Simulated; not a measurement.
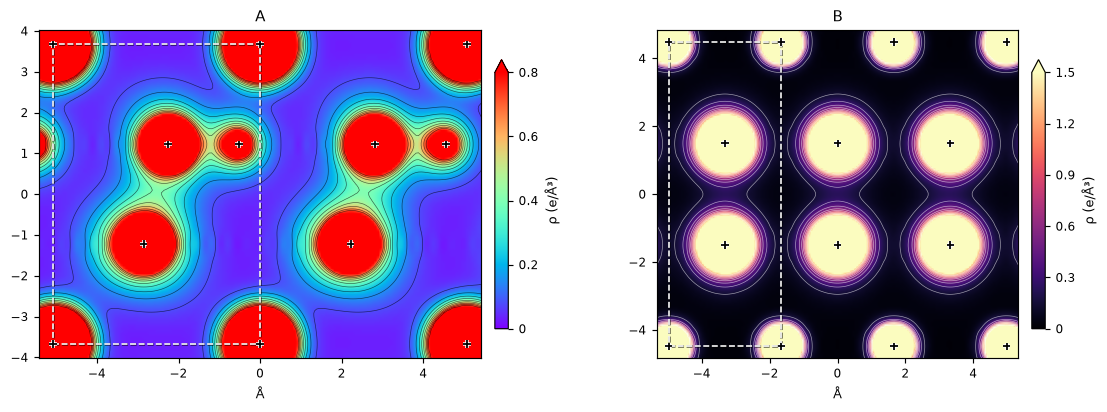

The valence charge density (pseudo) of 2 systems, each on a plane through atoms (crosses mark nuclei in the plane).

All numbers below come from DFT r2SCAN, scalar-relativistic, plane waves, PAW.

System 1: NaHg2, the (110) plane of the conventional cell. Space group P6/mmm; changed on purpose from its base cell (volume × 1.06, shape and atoms relaxed); computed without spin polarisation.

```cif
data_structure
_symmetry_space_group_name_H-M 'P 1'
_symmetry_Int_Tables_number 1
_cell_length_a 5.1786
_cell_length_b 5.1786
_cell_length_c 3.3184
_cell_angle_alpha 90.000
_cell_angle_beta 90.000
_cell_angle_gamma 120.000
_cell_volume 77.07
loop_
_atom_site_label
_atom_site_type_symbol
_atom_site_fract_x
_atom_site_fract_y
_atom_site_fract_z
_atom_site_occupancy
Na1 Na 0.00000 0.00000 0.00000 1
Hg1 Hg 0.33333 0.66667 0.50000 1
Hg2 Hg 0.66667 0.33333 0.50000 1
```

System 2: SrGaGeH, the (110) plane of the conventional cell. Space group P3m1; changed on purpose from its base cell (volume × 1.03, shape and atoms relaxed).

Question: Which map belongs to which system?

Answer: Panel A is system 2, SrGaGeH: the plane holds Sr, Ga, Ge and H. Ga–H (1.74 Å): the density is about 0.64 e/Å³ at the midpoint. Panel B is system 1, NaHg2: the plane holds Na and Hg. Hg–Hg (2.99 Å): ρ is about 0.24 e/Å³ halfway.

Time and hardware: of two timed runs behind this (r2SCAN fixed-volume relaxation; inputs of 3 to 4 atoms), the shorter took 1.9 min of wall time and the longer 3.2 min, on one thread of Arm Neoverse V1 or Arm Neoverse V2. Launch command: `dft run input.yaml --threads 1 --pin off --max-ram 2560MiB --backend cpu --events-out ev --progress --plain --runs-dir out`. The hosts were shared, so the times are rough. The program was a development build.
